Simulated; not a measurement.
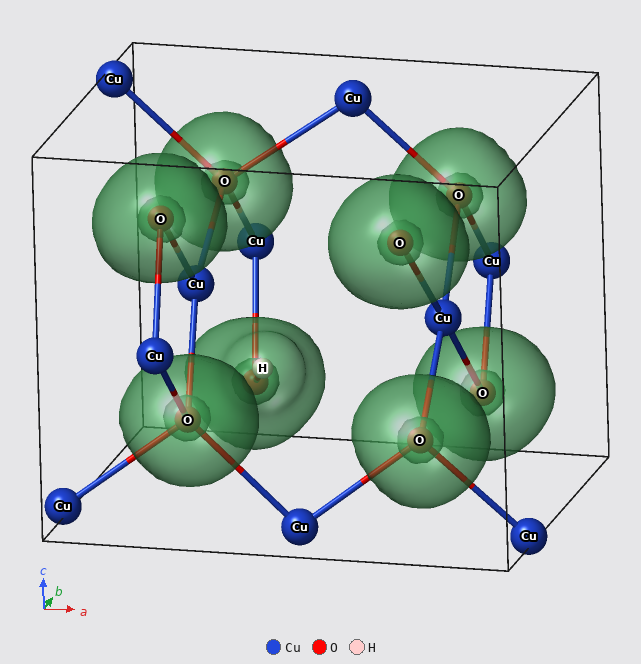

Cu$_{8}$HO$_{8}$ (cell with a defect). Isosurface of the electron localisation function at 0.6 (green), seen slightly off an axis. Only the valence region is drawn (cores and ρ < 0.01 e/Å³ removed). Sticks mark near contacts.

PAW files of the earlier set (soft_1); the program warned that a starting moment wasn't kept; spin-polarised, but the moments vanished.

The calculation used DFT LDA, scalar-relativistic, plane waves, PAW.

In a PAW calculation such maps are meaningful between the atoms, not at the nuclei.

Describe the localisation domains.

The surface consists of seven regions wrapped around O (the valence shell of each) and one joined region spread over several atoms (H, O), in which their bonds and any lone pairs are merged, counted in one cell of 17 atoms. Regions shared between cells count once.

Values along some short contacts:
O–H (1.01 Å): the ELF climbs to about 0.95 towards the hydrogen, as it does in any bond to H; an ordinary covalent bond to hydrogen. Cu–O (1.83 Å): the ELF peaks at about 0.85 in the valence shell of O, 0.6 Å from its nucleus, and is about 0.25 at the midpoint; no shared electron pair shows on this line.

The LDA relaxation behind this (17 atoms in its input) took 4.9 min (wall time) on 2 threads of AMD EPYC 7B13 (Zen 3), with a peak memory of 0.69 GiB. Launch command: `dft run input.yaml --threads 2 --pin off --max-ram 5120MiB --backend cpu --events-out ev --progress --plain --runs-dir out`. The host was shared with other jobs. The program was a development build.
